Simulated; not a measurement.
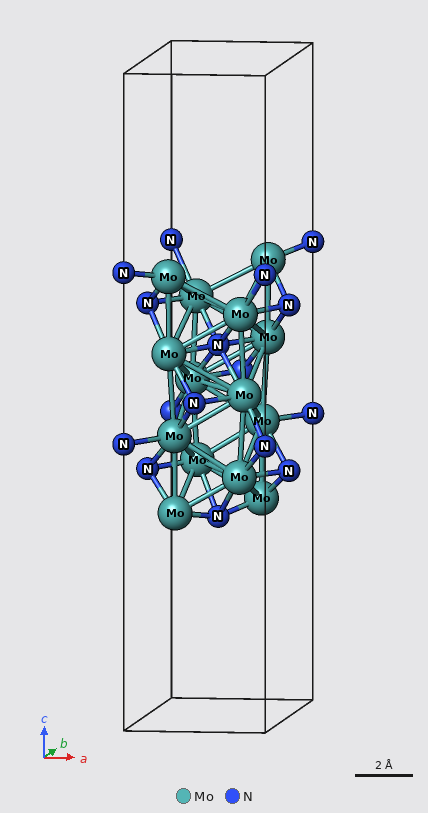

We look at a ball-and-stick model of the crystal slightly off an axis. The frame is the simulation cell; atoms at its boundary are shown with their periodic copies.

What can be read from this drawing?

- Its composition is Mo₂N.
- The cell has 21 atoms, namely 14 Mo, 7 N.
- Neighbours within bonding distance: Mo 9 to 15 (mean 13.0) and N 4 to 6 (mean 5.4).

The cell started as a structure based on an entry of the Crystallography Open Database, from which, or from its relaxed cell, a slab was cut. The atoms were relaxed in a fixed cell with DFT PBE, scalar-relativistic, plane waves, PAW.

Cost: the PBE relaxation behind this (21 atoms in its input) took 26 min of wall time on 2 threads of Arm Neoverse V1, with a peak memory of 2.1 GiB. The host was shared with other jobs. The program was a development build.
